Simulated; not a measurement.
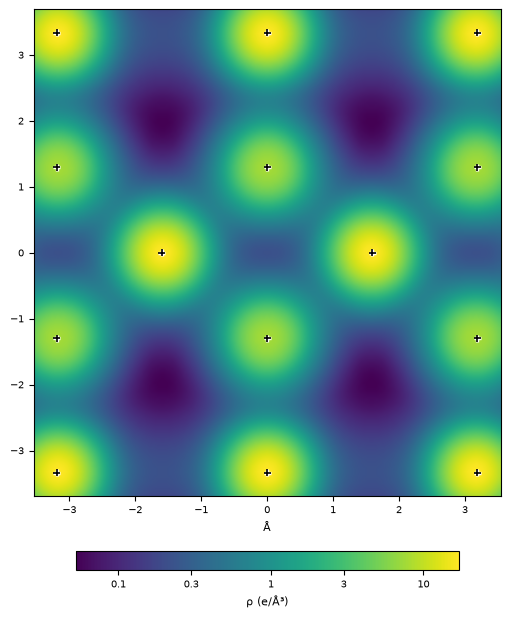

The valence charge density (pseudo) on a plane through atoms (crosses mark nuclei in the plane).

Method: DFT LDA, scalar-relativistic, plane waves, PAW.

Candidates:
A. ScAl, a = 3.31 Å, b = 3.31 Å, c = 3.31 Å, α = 90.00°, β = 90.00°, γ = 90.00°. Space group Pm-3m; a cell that goes back to a database of computed crystals (as listed there, or changed since), not necessarily the ambient phase.
B. SnO2, a = 4.72 Å, b = 4.72 Å, c = 3.19 Å, α = 90.00°, β = 90.00°, γ = 90.00°. Space group P4₂/mnm; a cell that goes back to a database of computed crystals (as listed there, or changed since), not necessarily the ambient phase.

> Which system is this?

Candidate B: SnO2 on the (110) plane of the conventional cell, which holds Sn and O. Sn–O (2.04 Å): the density is about 0.69 e/Å³ at the midpoint.

Time and hardware: of two timed runs behind this (LDA cell relaxation), the shorter took 7.9 s of wall time and the longer 25 s, on one thread of AMD EPYC 7R13 (Zen 3) or Intel Xeon Platinum 8375C (Ice Lake). Shared hosts; development build.
